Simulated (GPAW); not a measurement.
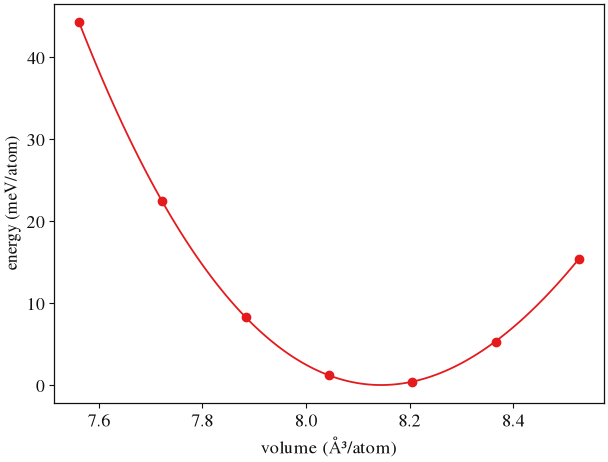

The picture above shows the energy against volume for SiO₂, space group P4_2/mnm (No. 136).

Structure:
```xyz
6
Lattice="4.2332 0.0000 0.0000 0.0000 4.2332 0.0000 0.0000 0.0000 2.6935" Properties=species:S:1:pos:R:3 pbc="T T T"
Si    0.0000    0.0000    0.0000
Si    2.1166    2.1166    1.3467
O     3.4155    0.8177    1.3467
O     1.2989    1.2989    0.0000
O     0.8177    3.4155    1.3467
O     2.9343    2.9343    0.0000
```

Calculation (GPAW 26.7.0): PAW DFT in plane waves, on a grid or in atomic orbitals, no spin polarisation; energies at scaled volumes of the given cell, shape and fractions fixed, counted from the fit's minimum, third-order Birch-Murnaghan fit. Level: PBE.

- k mesh: 5×5×8
- occupations: Fermi–Dirac
- smearing width: 0.05 eV
- potentials: GPAW PAW data sets (gpaw data 1.2.1)
- wave cutoff: 800 eV
- program settings: basis pw

This calculation gives: equilibrium volume 8.14 Å³/atom and bulk modulus 298 GPa.

Now the level changes from PBE to r2SCAN. What happens?

The equilibrium volume falls from 8.14 to 7.89 Å³/atom (−3.1 %) and the bulk modulus rises from 298 to 334 GPa (+12 %).

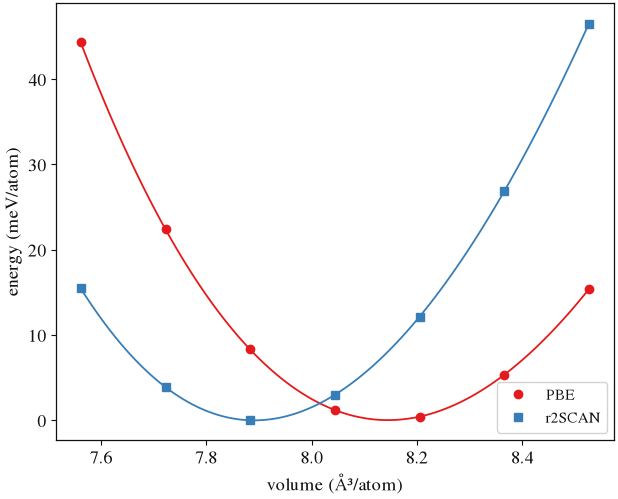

The two results together.

For PBE, limits of the calculation: the atomic fractions, and in a volume scan the shape, are frozen while scaling, which makes layered, chain and framework solids too stiff.

For r2SCAN, limits of the calculation: the fit and the printed pressures may not fully agree, or the minimum may lie near the end of the range; the atomic fractions, and in a volume scan the shape, are frozen while scaling, which makes layered, chain and framework solids too stiff.

V0 and the bulk modulus come from third-order Birch–Murnaghan fits.

Wall times with 6 atoms in the input: r2SCAN equation of state, 4 min on 4 MPI ranks; PBE equation of state, 5.9 min on one thread. They ran on Arm Neoverse V2. This isn't a like-for-like benchmark. The hosts were shared with other jobs.
